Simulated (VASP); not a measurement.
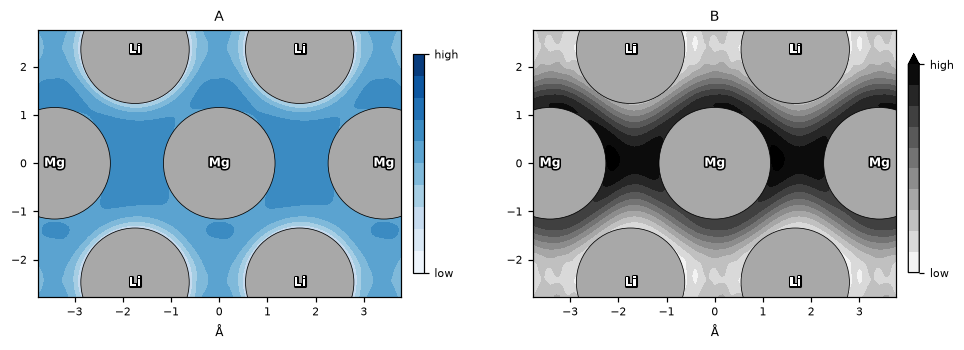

LiMg: 2 fields on the (011̄) plane of the conventional cell, with unlabelled colour scales. Grey discs cover the atomic cores.

Space group P1; a structure from a database of computed crystals, not necessarily the ambient phase; changed on purpose from its base cell (atoms moved at random by about 0.05 A).

All numbers below come from Kohn-Sham DFT of a periodic cell, PBE, VASP PAW PBE potentials, recommended in VASP 6.6.1.

```
Mg Li
1.0
     3.41533    0.00000    0.00000
     0.00000    3.41533    0.00000
     0.00000    0.00000    3.41533
Mg Li
1 1
Direct
  0.50482 0.51140 0.50285
  0.99339 0.00714 0.98560
```

Question: The panels show electron localisation function and valence pseudo-density in some order. Assign them.

Answer: Panel A: electron localisation function. Panel B: valence pseudo-density. From the grid: Li–Mg (2.89 Å): the density is about 0.09 e/Å³ at the midpoint; the ELF peaks at about 0.60 between the atoms. Li–Mg (2.94 Å): ρ is about 0.08 e/Å³ halfway; the ELF is about 0.55 at the midpoint.

Cost: the PBE single point behind this (2 atoms in its input) took 69 s (wall time) on one MPI rank of Intel Xeon Platinum 8488C (Sapphire Rapids). Launch command: `mpirun -np 1 vasp_std > vasp.out`. The host was shared, so the time is rough.
